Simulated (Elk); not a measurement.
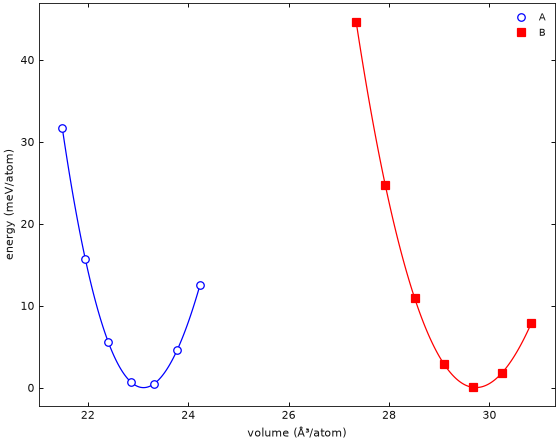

The figure compares two calculations of the energy against volume, each curve from its own zero. The first is for LuAs, space group Fm-3m (No. 225).

The cell holds 2 atoms.

Computed with Elk 11.2.3 (patched build): all-electron LAPW DFT, no spin polarisation; energies at scaled volumes of the given cell, shape and fractions fixed, counted from the fit's minimum, third-order Birch-Murnaghan fit. Level: PBE.

| setting | value |
| --- | --- |
| k mesh | 8×8×8 |
| occupations | Fermi–Dirac |
| smearing width | 0.05 eV |
| potentials | APW+lo converged |
| program settings | rgkmax 10 |

In the second, Lu is replaced by La on all its sites, which gives LaAs in the same structure. The second calculation uses k mesh 8×8×8.

**Which of A and B is the second calculation, and what did the change do?**

B. The equilibrium volume rises from 23.11 to 29.73 Å³/atom (+29 %) and the bulk modulus falls from 79.3 to 65.2 GPa (−18 %).

V0 and the bulk modulus come from third-order Birch–Murnaghan fits.

Timing: of two timed runs behind this (PBE single point; inputs of 2 atoms), the shorter needed 2.7 min of wall time and the longer 4.8 min, on 4 threads of Arm Neoverse N1 or Arm Neoverse V2. Launch command: `OMP_NUM_THREADS=4 elk`. The hosts were shared with other jobs, which can slow a run.
